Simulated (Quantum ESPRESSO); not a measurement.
**Run report: NiPt, projected density-of-states run (part 3 of 3)**

Continued. System: NiPt (R-3m, 2 atoms in the cell). Method: Kohn-Sham DFT of a periodic cell, PBEsol, GBRV 1.5 PBEsol, spin-polarised (Quantum ESPRESSO 7.5); cutoff 612.26 eV, 6×6×6 k-mesh, fermi-dirac of 0.05 eV, collinear spins. The structure derives from a Materials Project entry.

Geometry of the input (Å; fractional positions):
```
1.3536  0.7815  4.2296
-1.3536  0.7815  4.2296
0.0000  -1.5630  4.2296
Pt 0.5000  0.5000  0.5000
Ni 0.0000  0.0000  0.0000
```

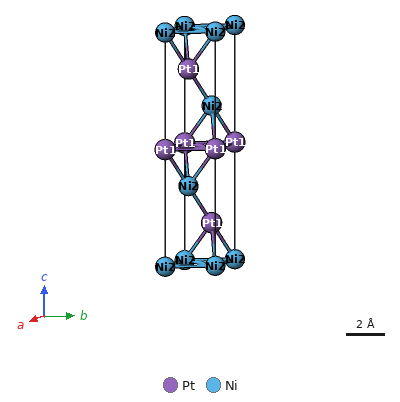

The structure (ball-and-stick view of the cell 3 times as large as that of the calculation, set on its symmetry axes, seen slightly off an axis; atoms are numbered from 1 in the order of the input). An atom can appear more than once, as a periodic image.

Results in brief:

| quantity | value |
| --- | --- |
| outcome | converged |
| space group (tolerance 0.01 Å) | R-3m (166) |
| electrons treated | 34 |
| free energy | −7532.8289 eV |
| Fermi energy | 19.632 eV |
| gap on the k-point mesh | none (metallic) |
| net moment of the cell | 1.01 μB |
| integrated absolute moment | 1.14 μB |
| pressure | −8.49 GPa |
| largest force (length of the vector) | under 0.001 eV/Å |
| hardware | 2 threads of Arm Neoverse V1, 24 GiB of memory available, shared host |
| wall time | 2.1 min (CPU time 4.2 min) |
| peak memory | 0.22 GiB |

Remarks:

Notes on the run: negative rho. Points of doubt noted for this run: coarse mesh. Spin–orbit coupling is left out, which matters for Pt. The cell is under a tension of 8.5 GPa at this level, so it is not at its volume of zero pressure.
